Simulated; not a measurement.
C: single-point calculation

C (4 atoms in the cell), computed with DFT PBE, scalar-relativistic, plane waves, PAW, no spin polarisation.

The structure derives from a Materials Project entry. It belongs to a series of runs on one base structure; here: functional: PBE. Figures and captions count atoms from 1; the log counts them from 0 in places.

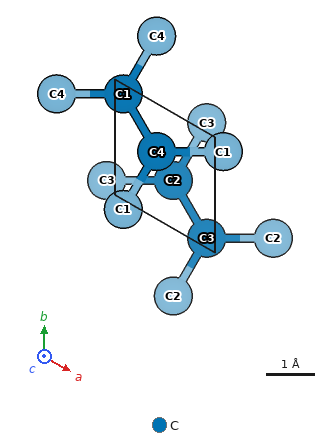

The input geometry (ball-and-stick view of the cell of the calculation, along the c axis; neighbours outside the cell are drawn fainter; atoms are numbered from 1 in the order of the input). An atom can appear more than once, as a periodic image.

Summary

| quantity | value |
| --- | --- |
| outcome | converged |
| space group (tolerance 0.01 Å) | Cmme (67) |
| electrons treated | 16 |
| free energy | −1003.7436 eV |
| Fermi energy | 6.346 eV |
| gap on the k-point mesh | 0.02 eV |
| pressure | 3.75 GPa |
| largest force (length of the vector) | 0.026 eV/Å |
| hardware | 1 thread of Intel Xeon @ 2.50GHz (Skylake/Cascade Lake), 189 GiB of memory available, shared host |
| wall time | 18 s |
| peak memory | 0.43 GiB |

The input
```yaml
crystal:
  lattice:
    - [1.22804797, -2.12706182, 0.0]
    - [1.22804797, 2.12706182, 0.0]
    - [0.0, 0.0, 7.17326776]
  atoms:
    - { symbol: C, position: [0.08337946, 0.91662054, 0.7531376] }
    - { symbol: C, position: [0.58337946, 0.41662054, 0.2468624] }
    - { symbol: C, position: [0.91662054, 0.08337946, 0.2468624] }
    - { symbol: C, position: [0.41662054, 0.58337946, 0.7531376] }
basis:
  ecutwfc: 420
kpoints:
  mp_grid: { grid: [18, 18, 6] }
hamiltonian:
  xc: pbe
scf:
  occupations: { method: gaussian, width: 0.1 }
output:
  forces: true
  stress: true
  eigenvalues: true
  write_density: true
  write_potential: true
  elf: true
  volumetric_format: npy
```

Run as:
```bash
dft run input.yaml --threads 1 --pin off --max-ram 2560MiB --backend cpu --events-out ev --progress --plain --runs-dir out
```

The program's output
```
Engine: dft, x86_64-unknown-linux-gnu
Pseudopotentials: kind: paw
Pseudopotential: C, paw, valence charge 4, recommended cutoff 420 eV (normal), C.paw
Functional definition: PBE
  parameter kappa = 0.804
  parameter beta = 0.06672455060314922
  exchange = pbe_x(kappa = kappa, mu = beta*pi^2/3)
  correlation = pbe_c(beta = beta)
Crystal: 4 atoms, lattice volume = 37.475 Å³
Basis set: ecut = 420 eV, 713 PW (Γ), exchange–correlation on 36×36×96 points (8 copies of the dense FFT grid, shifted against one another)
Bands: 12, of which v1, the nominal top of the filled ones, is band 8 counted from 1 (7 counted from 0)
Symmetry: 8 space group operations
Space group: Cmme (ITA 67), of the structure as read, at distance tolerance 3.3e-5 Å
k-points: 364 of 1944
Non-local potential: C, projectors of the file, l = 0: 2, l = 1: 2, l = 2: 1
PAW form: soft (Blöchl's): semilocal exchange-correlation on the pseudo side does not see the compensation charge
PAW one-centre angular grid: C, 110 points (default); XC on 64 Gauss nodes
Initial density: superposition of atomic densities (neutral atoms: chi_scale 0, normalization atom), corrected by the library's trained network
Initial wavefunctions: pseudopotential atomic-orbital guess
Functional: x = pbe(κ = 0.804, μ = 0.2195149727645171), c = pbe(β = 0.06672455060314922)
SCF iter   1: F=—  HF=-1003.744074 eV  |F-HF|=—  |Δ(HF+E_count)|=         —  Δρ=3.01e-3  dr2=4.02e-3  ethr=1.77e-3  ⟨swp⟩=5.5  Hψ=24370  notcnv=0
preconditioner: auto → none  [metal: Δε(μ)=0.024 eV  Ē_g=15.725 eV  σ=0.100 eV  W_gap=0.13  n_scr=4 (ndim 8)  ℏωp=24.3 eV  f_vac=0.055  D(μ)=0.08/eV (n_scr^D=0)  sad-step TF]
SCF iter   2: F=—  HF=-1003.743947 eV  |F-HF|=—  |Δ(HF+E_count)|=   1.27e-4  Δρ=1.83e-3  dr2=1.88e-3  ethr=2.51e-5  ⟨swp⟩=1.3  Hψ=7670  notcnv=0
SCF iter   3: F=—  HF=-1003.743510 eV  |F-HF|=—  |Δ(HF+E_count)|=   4.37e-4  Δρ=3.31e-4  dr2=2.48e-5  ethr=1.18e-5  ⟨swp⟩=2.2  Hψ=7339  notcnv=0
SCF iter   4: F=—  HF=-1003.743563 eV  |F-HF|=—  |Δ(HF+E_count)|=   5.31e-5  Δρ=9.80e-5  dr2=1.77e-5  ethr=1.55e-7  ⟨swp⟩=2.3  Hψ=7189  notcnv=0
SCF iter   5: F=—  HF=-1003.743558 eV  |F-HF|=—  |Δ(HF+E_count)|=   4.87e-6  Δρ=2.68e-5  dr2=7.74e-7  ethr=1.11e-7  ⟨swp⟩=2.0  Hψ=5899  notcnv=0
SCF iter   6: F=-1003.743558 eV  HF=-1003.743558 eV  |F-HF|=7.41e-10  |Δ(HF+E_count)|=   9.78e-8  Δρ=5.57e-6  dr2=1.58e-8  ethr=6.25e-10  ⟨swp⟩=10.2  Hψ=32301  notcnv=0
SCF 1 converged in 6 iterations: F = -1003.743558 eV  dr2 = 1.58e-8
  greatest PAW one-centre occupation: 0.675 electrons in one spin orbital (limit 2), on the C atom at site 3 (counted from 0), in its partial waves of l = 0
```

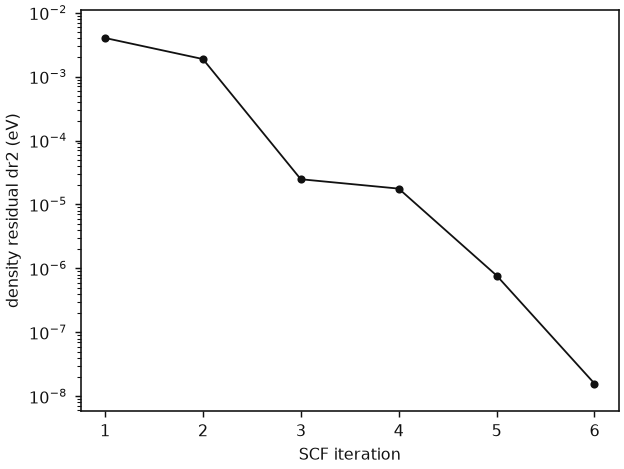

Convergence of the self-consistent field: density residual dr2 against the SCF iteration. The residual falls at every step.

```
SCF converged after 6 iterations
Free energy (F): -1003.743558 eV
Harris-Foulkes:  -1003.743558 eV  (|F-HF|=7.41e-10)
Internal energy: -1003.743150 eV  (E = F + TS)
E sigma→0 (E₀):  -1003.743354 eV
Entropy (-TS):   -0.000409 eV (-0.102 meV/atom)
Fermi energy:    6.346362 eV
--- Per-component energies (eV) ---
  E_band       = -45.290381
  E_kinetic    = 364.887477
  E_local      = -688.542378  (includes V_loc(G=0)·N_el)
  E_nonlocal   = 109.528612
  E_hartree    = 217.177112
  E_xc         = -192.335716
  E_vxc        = -238.146404  (∫ρ·V_xc dr)
  E_paw        = -397.504901  (= ΣΔE_a)
  E_vpaw       = -27.371454  (= ΣTr[D̂ρ^β])
  E_aug_tail   = 0.000029  (compensation charges beyond the density's cutoff)
  E_ewald      = -416.953384
  E_smearing   = -0.000409  (= −TS)
  E_closure    = 0.000000  (closes the sum)
  Σ components = -1003.743558   (vs F -1003.743558, Δ=0.00e0)
--- Forces (eV/Å), atoms counted from 1 ---
  atom   1  C      0.00000000     0.02477000    -0.00850797
  atom   2  C      0.00000000     0.02477000     0.00850797
  atom   3  C     -0.00000000    -0.02477000     0.00850797
  atom   4  C     -0.00000000    -0.02477000    -0.00850797
  max |Σ_I F_I| component: 2.22e-16 eV/Å
--- Stress (GPa, compression-positive) ---
        4.855542      -0.000000      -0.000000
       -0.000000       4.703024      -0.000000
       -0.000000      -0.000000       1.687125
  P = ⅓ Tr σ = 3.7486 GPa (37.486 kbar)
--- Band table (eV; the first three rows and the last of 364) ---
  k-point 0: bands = ["-13.3415", "-13.1660", "-1.9924", "-0.6141", "3.3165", "3.3220", "3.3230", "3.3408", "10.1156", "14.7366", "14.7696", "14.7896"]
  k-point 1: bands = ["-13.3303", "-13.1781", "-1.9129", "-0.7227", "3.3169", "3.3222", "3.3246", "3.3398", "10.3850", "14.7406", "14.7709", "14.7887"]
  k-point 2: bands = ["-13.2997", "-13.2106", "-1.6894", "-1.0025", "3.3178", "3.3209", "3.3275", "3.3366", "11.1422", "13.5953", "14.7494", "14.7742"]
  k-point 363: bands = ["-7.9645", "-7.9503", "-6.9670", "-6.9562", "-0.0978", "-0.0941", "3.9279", "4.0042", "7.9826", "8.0524", "13.8420", "13.8660"]
```

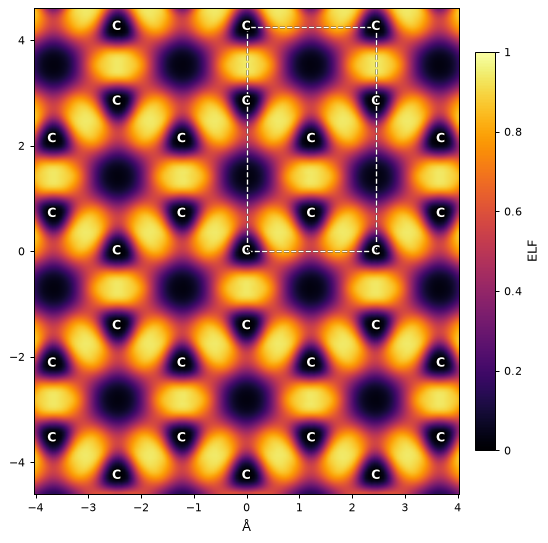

ELF on the (001) plane of the conventional cell. The plotted fields are those of the smooth pseudo-waves, so they aren't physical inside the PAW spheres.

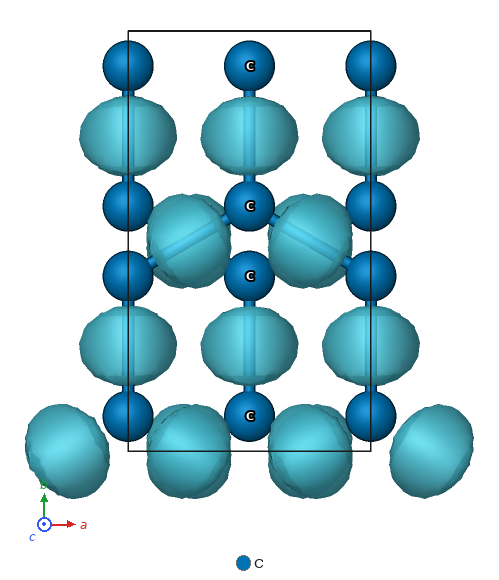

Isosurface of the ELF at 0.7 (cyan), seen along the c axis. Core shells and regions of very low density are left out. Sticks mark near contacts. The outline is the cell set on symmetry axes. Values along some short contacts: C–C (1.42 Å): the ELF peaks at about 0.95 between the atoms (a shared electron pair).
